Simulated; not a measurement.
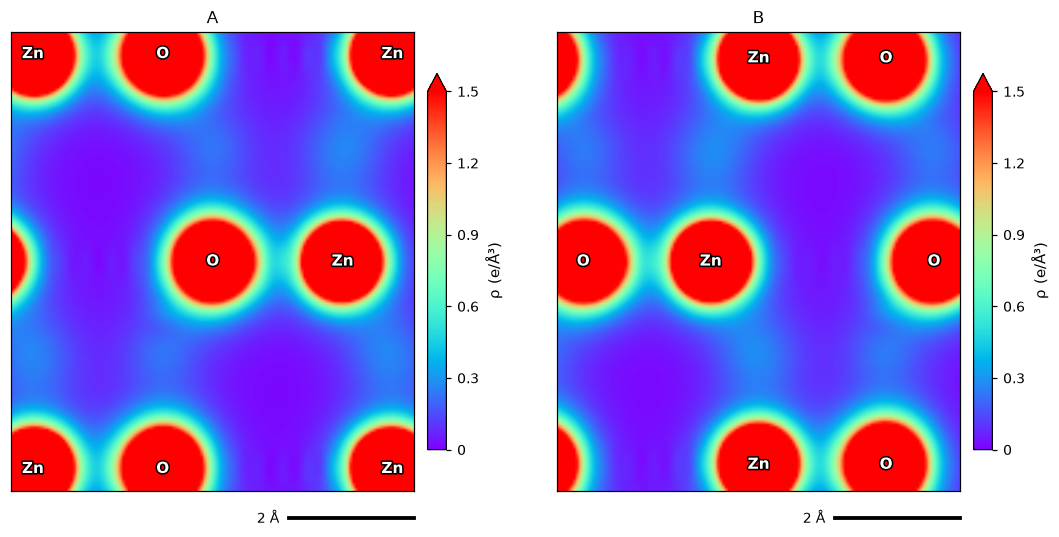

ZnO. The valence pseudo-density of two cells that differ in size and shape, on the (101) plane of each (indices in the axes of the calculation cell), at one length scale and on one colour scale: A has 13.7 Å³ an atom and B 12.9.

Space group P4₂/mnm; a structure taken from a database or generated by program, which may or may not match a known phase.

Theory: DFT PBE, scalar-relativistic, plane waves, PAW.

The density is the valence pseudo-density of a PAW calculation; it isn't the true density close to the nuclei.

The larger cell:

```
Zn O
1.0
     5.74588    0.00000    0.00000
     0.00000    5.74588    0.00000
     0.00000    0.00000    3.31143
Zn O
4 4
Direct
  0.18075 0.18075 0.50000
  0.81925 0.81925 0.50000
  0.68075 0.31925 0.00000
  0.31925 0.68075 0.00000
  0.81962 0.18038 0.50000
  0.18038 0.81962 0.50000
  0.68038 0.68038 0.00000
  0.31962 0.31962 0.00000
```

The smaller cell: a = 5.608 Å, b = 5.608 Å, c = 3.280 Å, α = 90.00°, β = 90.00°, γ = 90.00°.

Question: What does the compression do to the bonding and the properties?

Answer: From the larger cell to the smaller, one Zn–O contact goes from 2.08 to 2.04 Å, and the density at its midpoint from 0.47 to 0.51 e/Å³; the pressure goes from −6 to 0.0 GPa; the Kohn–Sham gap goes from 0.68 eV to 0.76 eV.

Wall time of the runs with 8 atoms in the input: PBE fixed-volume relaxation, 63 s on one thread of Arm Neoverse V1; PBE single point, 5.1 min on one thread of Intel Xeon at 2.5 GHz (Skylake/Cascade Lake). The times give a sense of scale, and aren't a controlled comparison. The hosts were shared, and the program was a development build.
